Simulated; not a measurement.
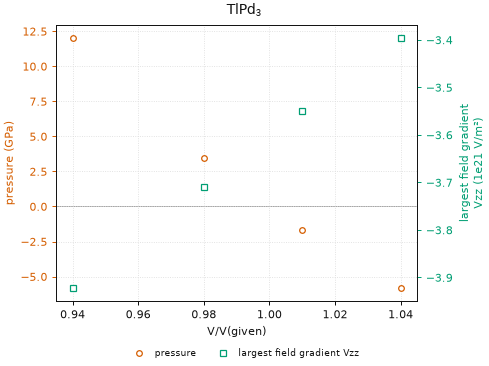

The plot gives the computed pressure and largest field gradient Vzz against V/V(given) for TlPd₃, space group I4/mmm (No. 139).

Cell as given: a = 4.759 Å, b = 4.759 Å, c = 4.759 Å, α = 128.35°, β = 128.35°, γ = 76.06°; 4 atoms.

Calculation: periodic Kohn-Sham DFT of a crystal at fixed atoms, scaled to the stated factor times the given cell; pressure positive in compression. Level: PBEsol, no spin-orbit coupling.

method frozen-core PAW; relativity scalar; k mesh 12×12×12; occupations Fermi–Dirac; smearing width 0.08 eV; wave cutoff 420 eV; PAW set soft_2.

V(given) is 16.11 Å³/atom.

The point at V/V(given) 1.00 is left out of the plot. What does the calculation give there?

| V/V(given) | pressure (GPa) | largest field gradient Vzz (1e21 V/m²) |
| --- | --- | --- |
| 1.00 | −0.1 | −3.600 |

Note: PAW files made with PBE; field gradient without spin-orbit coupling on heavy atoms; no gap: field gradients move with the k mesh; no spin-orbit coupling on heavy atoms; the atomic fractions, and in a volume scan the shape, are frozen while scaling, which makes layered, chain and framework solids too stiff.

Time and hardware: 5 timed runs behind this (inputs of 4 atoms) took 9 to 74 s of wall time each (median 10 s), on one thread of AMD EPYC 7R43 (Zen 3) or Intel Xeon 6975P-C (Granite Rapids). The hosts were shared, so the times are rough. The program was a development build.
